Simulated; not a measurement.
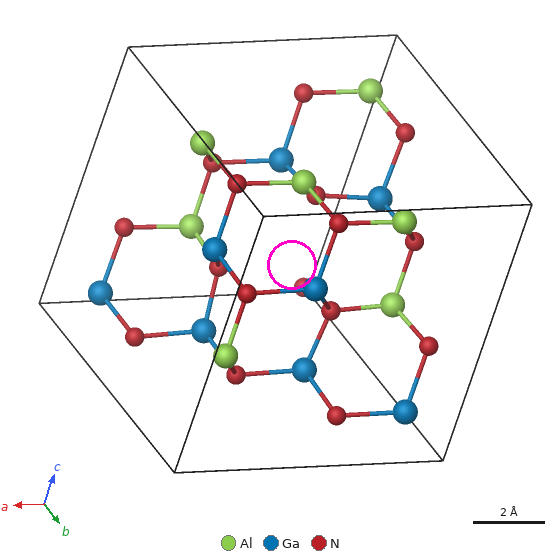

The crystal in a ball-and-stick representation, seen from a general direction. The lines enclose the supercell; boundary atoms appear with their images. The host is AlGaN$_{2}$, in a cell of 32 sites, and the cell carries a charge of -3. A ring marks the defect's site.

Which defect is modelled here, and what are its neighbours?

Answer. An aluminium vacancy. Around the empty site lie four N at about 2.1 Å.

Method used: DFT PBE, scalar-relativistic, plane waves, PAW. It ran with a kinetic-energy cutoff of 420 eV, k-mesh 2×2×2, Gaussian smearing of 0.01 eV, collinear spins.

Is there a net spin in the supercell?

Answer. No net moment in this solution.

The atoms were relaxed in the host's cell with the program, DFT PBE, scalar-relativistic, plane waves, PAW.

The PBE relaxation behind this (31 atoms in its input) needed 80 s of wall time on 4 threads of Intel Xeon at 2.5 GHz (Skylake/Cascade Lake), with a peak memory of 1.3 GiB. The machine was shared, so the time is rough. The program was a development build.
